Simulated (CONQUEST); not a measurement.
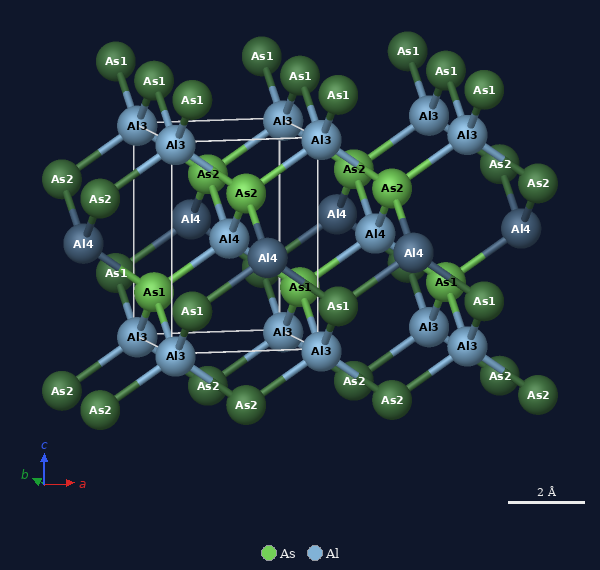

Fig. 1: The structure (ball-and-stick view of the cell of the calculation, repeated 2 × 1 × 1, seen slightly off an axis; neighbours outside the cell are drawn fainter; atoms are numbered from 1 in the order of the input). Near neighbours in the crystal (not all of them lie inside the picture): As has 4 Al at 2.37 to 2.48 Å; Al has 4 As at 2.37 to 2.48 Å.

# Run report: AlAs, converge calculation

AlAs (4 atoms in the cell), computed with Kohn-Sham DFT of a periodic cell, PBE, PseudoDojo NC PBE, no spin polarisation (CONQUEST 1.3).

The structure derives from an entry of the Crystallography Open Database. It belongs to a series of runs on one base structure; here: grid_cutoff = 220.

### Log
```
Simulation cell dimensions:     7.5642 a0 x     7.5642 a0 x    10.6974 a0

      Atomic coordinates (a0)
         Atom         X         Y         Z  Species
            1    0.0522    3.7125    2.6392        1
            2    3.8343    7.4946    7.9878        1
            3    0.1728    7.4986   10.5642        2
            4    3.9549    3.7165    5.2155        2

         Monkhorst-Pack mesh:   5 x   5 x   4 gamma-centred
        This calculation includes non-local pseudopotentials,
         with a maximum core radius of      8.23709393

    Job title: AlAs
    Job to be run: static calculation

    Ground state search:
      Support functions represented with PAO basis
      1:1 PAO to SF mapping
      Non-spin-polarised electrons
      Solving for the K matrix using diagonalisation
      Using Fermi-Dirac smearing

    Integration grid size:     60 x   60 x   72

    Integration grid spacing:  0.126 a0 x 0.126 a0 x 0.149 a0

    Number of species:  2
    --------------------------------------------------------
    |   #  mass (au)  Charge (e)  SF Rad (a0)  NSF  Label  |
    --------------------------------------------------------
    |   1     74.920      15.000        7.132   18  As     |
    |   2     26.980       3.000        8.469   13  Al     |
    --------------------------------------------------------
          SCF tolerance:                 0.00000100
          SCF iterations:               100

    The functional used will be GGA PBE96

           radial cut-off to be used is taken to be max PAO cut-off radius for this species:    6.962356

           greatest ang. mom. for making density from PAOs:  2

           radial cut-off to be used is taken to be max PAO cut-off radius for this species:    8.237094

           greatest ang. mom. for making density from PAOs:  2
    Minimum blocs/proc is     4050. Maximum blocs/proc is     4050
    set_atom_dens: In set_atomic_density, electrons :      36.000000000000
 matrix_size & matrix_size_padH =           62          62

    Screened ion int: energy:    -165.209229875793 Ha

    new_SC_potl: Starting.  Tolerance:  0.10000E-05

    PulayMixSC: Starting Pulay mixing, A_up =  0.500 A_dn =  0.500
    PulayMixSC: Spin non-polarised calculation.
          Harris-Foulkes Energy            :      -216.818350828175141 Ha
          (TS=0 as O(N) or entropic contribution is negligible)
          DFT Total Energy                 :      -216.800224560206829 Ha
          Total number of electrons        :        36.000000000000483
    PulayMixSC: Pulay iteration     1 residual:              0.24669E-02
          Harris-Foulkes Energy            :      -216.808112236983220 Ha
          (TS=0 as O(N) or entropic contribution is negligible)
          DFT Total Energy                 :      -216.807259752722388 Ha
          Total number of electrons        :        36.000026306178754
    PulayMixSC: Pulay iteration     2 residual:              0.10268E-02
          Harris-Foulkes Energy            :      -216.807412441548735 Ha
          (TS=0 as O(N) or entropic contribution is negligible)
          DFT Total Energy                 :      -216.807400284358408 Ha
          Total number of electrons        :        36.000045313077450
    PulayMixSC: Pulay iteration     3 residual:              0.25796E-03
          Harris-Foulkes Energy            :      -216.807406133989673 Ha
          (TS=0 as O(N) or entropic contribution is negligible)
          DFT Total Energy                 :      -216.807406182150800 Ha
          Total number of electrons        :        36.000051939184004
    PulayMixSC: Pulay iteration     4 residual:              0.42299E-04
          Harris-Foulkes Energy            :      -216.807406330671995 Ha
          (TS=0 as O(N) or entropic contribution is negligible)
          DFT Total Energy                 :      -216.807406315885032 Ha
          Total number of electrons        :        36.000052683577188
    PulayMixSC: Pulay iteration     5 residual:              0.15904E-05
          Harris-Foulkes Energy            :      -216.807406325461102 Ha
          (TS=0 as O(N) or entropic contribution is negligible)
          DFT Total Energy                 :      -216.807406323639128 Ha
          Total number of electrons        :        36.000052652464120
    PulayMixSC: Pulay iteration     6 residual:              0.53593E-06
    PulayMixSC: Reached SCF tolerance of  0.53593E-06 after      6 iterations
      | Number of electrons      =        36.000053
      |* band energy as 2Tr[K.H] =       -35.535243283339149 Ha
      |  screened ion-ion energy =      -165.209229875793056 Ha
      |  Ha correction           =        -0.643602589963341 Ha
      |  XC correction           =       -15.419343349343153 Ha
      |* Harris-Foulkes energy   =      -216.807406325461102 Ha
      |* DFT total energy        =      -216.807406323639128 Ha
      |  estimated accuracy      =        -0.000000001821974 Ha

    force: Forces on atoms (Ha/a0)
    force:  Atom   X              Y              Z
    force:     1   0.0139677653   0.0003037093  -0.0109791258
    force:     2   0.0139677653   0.0003037093  -0.0109791258
    force:     3  -0.0140443652  -0.0003422768   0.0109596920
    force:     4  -0.0140443652  -0.0003422768   0.0109596920

    force: Maximum force :        0.01404437(Ha/a0) on atom         4 in x direction
    force: Force Residual:        0.01779337 Ha/a0
    force: Total stress:         -5.33568337     0.00072384     2.21218551 GPa
                             0.00072384    -1.68931476    -0.06447839
                             2.21218551    -0.06447839    -3.17487905
    force: Average pressure:      3.39995906 GPa

    force: Finished force
    get_E_and_F: Change in energy during last step of electronic optimisation:  0.52109E-08

    BIBLIOGRAPHY: Please consider citing the following references in the conquest.bib file

    CONQUEST:         Bowler2002pt, Miyazaki2004, Nakata2020
    Basis:            Bowler2019
    DM:               Bowler:2006xr
    Pseudopotentials: Hamann2013, Bowler2019
    XC functional:    Perdew1996
```

### File coords.dat
```
    7.5641769610     0.0000000000     0.0000000000
    0.0000000000     7.5641769610     0.0000000000
    0.0000000000     0.0000000000    10.6973616463
4
  0.0069025000   0.4907955000   0.2467105000 1 T T T
  0.5069025000   0.9907955000   0.7467105000 1 T T T
  0.0228445000   0.9913285000   0.9875545000 2 T T T
  0.5228445000   0.4913285000   0.4875545000 2 T T T
```

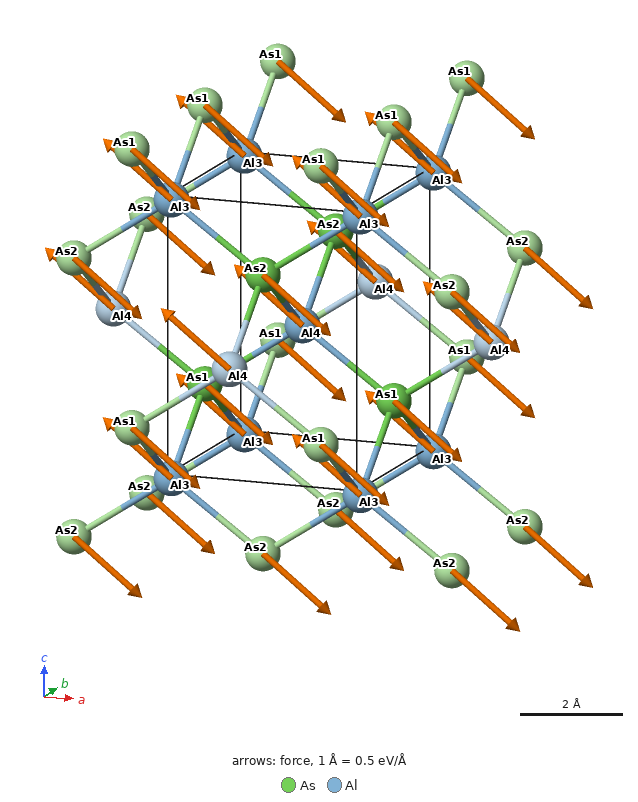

Fig. 2: Forces on the atoms as orange arrows (ball-and-stick view of the cell of the calculation, seen slightly off an axis; neighbours outside the cell are drawn fainter; atoms are numbered from 1 in the order of the input). The largest act on Al3, Al4 (0.92 eV/Å); As1, As2 (0.91 eV/Å). The geometry is not a stationary point of this energy.

The run was set up as follows.

### Input file
```
IO.Title AlAs
IO.Coordinates coords.dat
IO.FractionalAtomicCoords T
IO.Iprint 2
IO.Iprint_init 1
General.NumberOfSpecies 2
General.PseudopotentialType hamann
AtomMove.TypeOfRun static
AtomMove.FullStress T
Grid.GridCutoff 220
DM.SolutionMethod diagon
Diag.MPMesh T
Diag.GammaCentred T
Diag.MPMeshX 5
Diag.MPMeshY 5
Diag.MPMeshZ 4
Diag.kT 0.00183747
minE.SCTolerance 1e-6
SC.MaxIters 100
IO.AtomChargeOutput T
%block ChemicalSpeciesLabel
1 74.920 As
2 26.980 Al
%endblock
```

Launch command:
```bash
OMP_NUM_THREADS=1 Conquest
```

### Summary

| quantity | value |
| --- | --- |
| outcome | converged |
| space group (tolerance 0.01 Å) | Cm (8) |
| electrons treated | 36 |
| free energy | −5899.6301 eV |
| Fermi energy of the self-consistent step | −4.735 eV |
| gap on the k-point mesh | 1.23 eV |
| pressure | 3.40 GPa |
| largest force (length of the vector) | 0.916 eV/Å |
| hardware | 1 thread of AMD EPYC (Zen 3), 24 GiB of memory available, shared host |
| wall time | 91 s |
| peak memory | 1.8 GiB |
